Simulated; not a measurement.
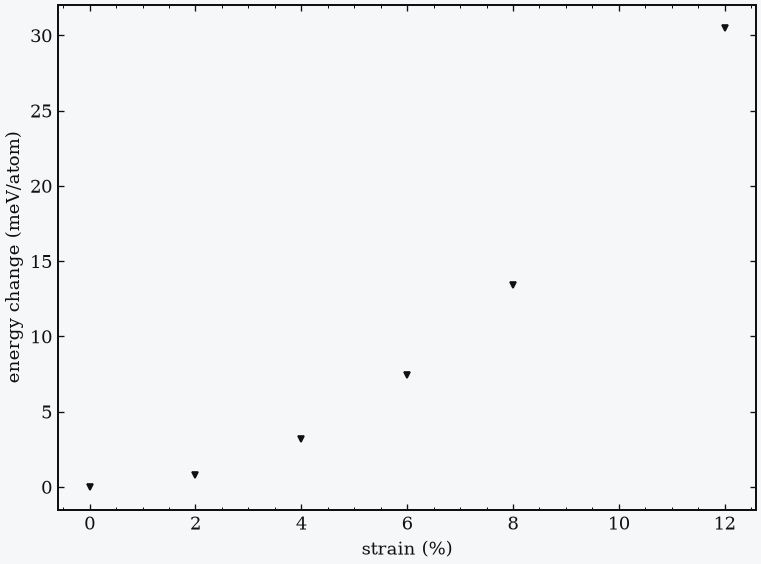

The figure shows the energy change against strain.

How it was computed, with an electronic-structure code: energy, stress and cell of a relaxed crystal along a series of strains, atoms and what the cell freedom names relaxed within the symmetry; stress is positive in compression; plane waves with PAW datasets, Γ-centred k mesh; energies extrapolated to zero smearing. Level: PBE, no spin polarisation.

**For which of these solids was it computed?**
A. CoTe₂, P-3m1 (No. 164), 23.2 Å³/atom, strain kind clamped c
B. YSb, Fm-3m (No. 225), 29.9 Å³/atom, strain kind biaxial ab
C. SrCd, Pm-3m (No. 221), 33.8 Å³/atom, strain kind shear ca

C, SrCd: energy change from 0.00 meV/atom to 30.50 meV/atom. The others give: YSb, energy change from 0 meV/atom to 133 meV/atom; CoTe₂, energy change from 0.00 meV/atom to 15.67 meV/atom.

For CoTe₂, limits of the calculation: no spin polarisation, a magnetic state may lie lower.

Wall times: PBE single point (8 runs, 2 to 4 atoms), 2.7 to 11 s each; PBE relaxation (6 runs, 3 atoms), 20 to 28 s each; PBE cell relaxation (6 runs, 4 atoms), 64 to 90 s each. They ran on one thread (processor not recorded). Each time covers all that its run computed. The program was a development build.
